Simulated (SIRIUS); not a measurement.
**Energy of KF along an even scaling of the cell**

System: KF (Fm-3m, 2 atoms in the cell).
Method: Kohn-Sham DFT of a periodic cell, PBEsol, dojo-sr-pbesol-0.4.1-standard, no spin polarisation (SIRIUS 7.10.0).

The 7 runs differ only in the geometry, by an even scaling of the cell at fixed fractional positions. The structure derives from an entry of the Crystallography Open Database.

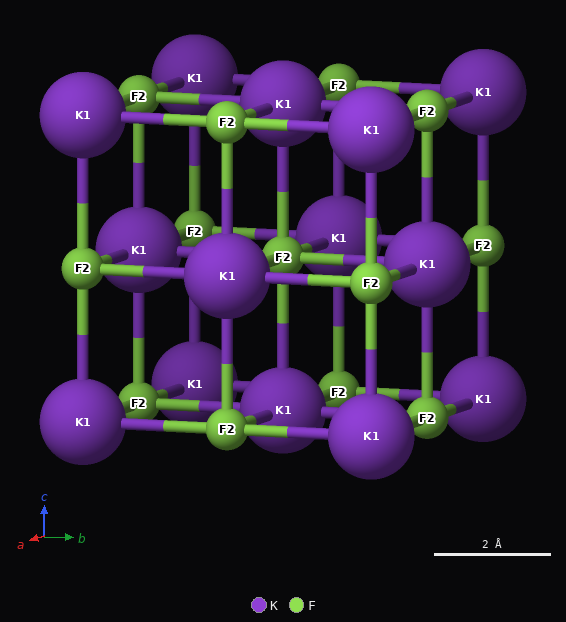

Figure 1. The structure of run 4 (ball-and-stick view of the cell 4 times as large as that of the calculation, set on its symmetry axes, seen slightly off an axis; atoms are numbered from 1 in the order of the input). An atom can appear more than once, as a periodic image.

**Input of run 4**
```
{
  "control": {
    "processing_unit": "cpu",
    "verbosity": 2,
    "num_bands_to_print": 15,
    "print_forces": true,
    "print_stress": true
  },
  "parameters": {
    "electronic_structure_method": "pseudopotential",
    "xc_functionals": ["XC_GGA_X_PBE_SOL", "XC_GGA_C_PBE_SOL"],
    "gk_cutoff": 9.2,
    "pw_cutoff": 18.4,
    "ngridk": [9, 9, 9],
    "shiftk": [0, 0, 0],
    "smearing": "fermi_dirac",
    "smearing_width": 0.0018374661,
    "num_bands": 15,
    "num_mag_dims": 0,
    "num_dft_iter": 100,
    "energy_tol": 1e-08,
    "density_tol": 1e-06
  },
  "iterative_solver": {
    "type": "davidson",
    "min_tolerance": 1e-09,
    "tolerance_scale": [0.1, 0.25]
  },
  "mixer": {
    "type": "anderson",
    "beta": 0.7,
    "max_history": 8
  },
  "settings": {
    "tol_ne": 1e-10,
    "pseudo_grid_cutoff": 6.5
  },
  "unit_cell": {
    "lattice_vectors": [
      [0.0, 5.049064746081, 5.049064746081],
      [5.049064746081, 0.0, 5.049064746081],
      [5.049064746081, 5.049064746081, 0.0]
    ],
    "atom_coordinate_units": "lattice",
    "atom_types": ["K", "F"],
    "atom_files": {
      "F": "F.json",
      "K": "K.json"
    },
    "atoms": {
      "K": [
        [0.0, 0.0, 0.0]
      ],
      "F": [
        [0.5, 0.5, 0.5]
      ]
    }
  }
}
```

Command:
```bash
upf_to_json F.upf
upf_to_json K.upf
OMP_NUM_THREADS=1 sirius.scf --input=sirius.json --output=out.json --task=0
```

Run 5 has the same physical settings and fractional positions; its lattice vectors (Å) are:
```
   0.000000    2.689545    2.689545
   2.689545    0.000000    2.689545
   2.689545    2.689545    0.000000
```

**Results, with one run withheld**

| run | volume per atom (Å³) | free energy per atom, from the lowest run given (meV) | pressure (GPa) | gap on the mesh (eV) |
| --- | --- | --- | --- | --- |
| 1 | 17.929 | 2.95 | 1.40 | 6.38 |
| 2 | 18.311 | 0.58 | 0.60 | 6.27 |
| 3 | 18.692 | 0.00 | −0.11 | 6.16 |
| 4 | 19.074 | 1.02 | −0.74 | 6.06 |
| 5 | 19.455 | ? | ? | ? |
| 6 | 19.837 | 7.11 | −1.79 | 5.87 |
| 7 | 20.218 | 11.88 | −2.23 | 5.78 |

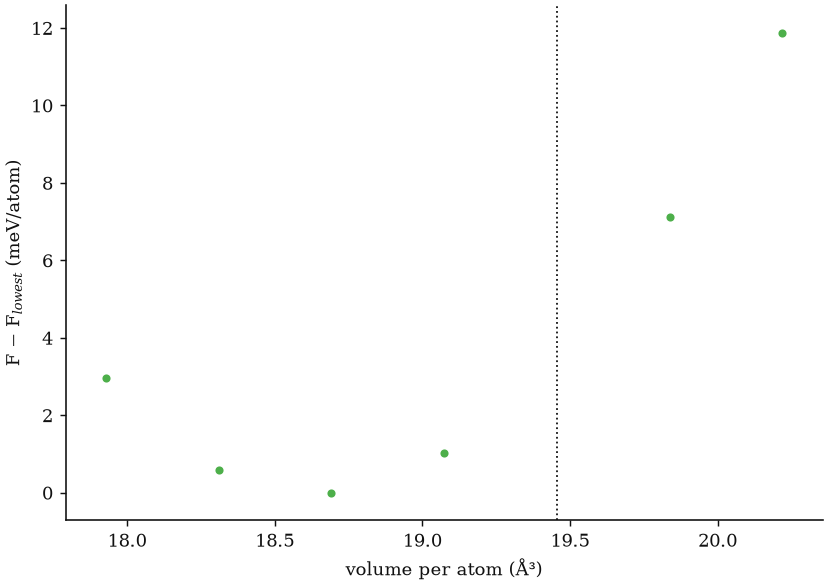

Figure 2. Free energy per atom of the runs given; the dotted line marks run 5.

What should run 5 give?

A cubic polynomial in V^(−2/3) (the Birch–Murnaghan form), fitted to the 6 runs given, misses them by under 0.01 meV per atom. With x = V^(−2/3) − 0.14053 Å⁻², it reads F = 0.63857 − 745.29 x + 2.1084e+05 x² + 6.7718e+05 x³ (meV per atom). At run 5 it gives 3.44 meV per atom, and the run itself gives 3.44. The slope of the fit gives a pressure −dF/dV of −1.29 GPa there, and the run prints −1.30 GPa. The fit has its minimum at 18.633 Å³ per atom, where V d²F/dV² gives 33.2 GPa: the bulk modulus at this level, since symmetry fixes the shape and the positions. The gap on the mesh goes, without turning, from 6.38 eV in run 1 to 5.78 eV in run 7; run 5 has 5.96 eV. These are gaps of this functional on this mesh, which can miss the band edges; they aren't the measured gap.

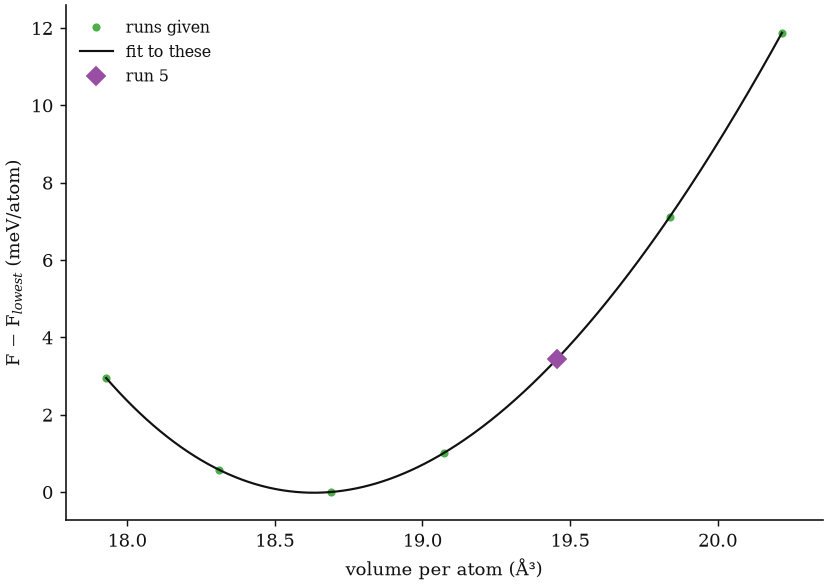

Figure 3. The fit and the withheld run.

**Some lines of the output (run 5)**
```
[...]
[find] Total energy                   :     -54.66989765 (Ha),    -109.33979529 (Ry)
[find] Free energy (E-TS)             :     -54.66989765 (Ha),    -109.33979529 (Ry)
[find] band gap (eV)                  :       5.96550848
[find] Efermi                         :       0.12522430
[find] Total energy                   :     -54.66989767 (Ha),    -109.33979534 (Ry)
[find] Free energy (E-TS)             :     -54.66989767 (Ha),    -109.33979534 (Ry)
[find] band gap (eV)                  :       5.96442838
[find] Efermi                         :       0.12523616
[find] Total energy                   :     -54.66989767 (Ha),    -109.33979535 (Ry)
[find] Free energy (E-TS)             :     -54.66989767 (Ha),    -109.33979535 (Ry)
[find] band gap (eV)                  :       5.96467305
[find] Efermi                         :       0.12523589
[find] band gap (eV)                  :       5.96462269
[find] Efermi                         :       0.12523719
```

Run times: 7 timed runs behind this (PBEsol single point; inputs of 2 atoms) needed 50 to 53 s of wall time each (median 51 s), on one thread of Arm Neoverse V1. The hosts were shared with other jobs.
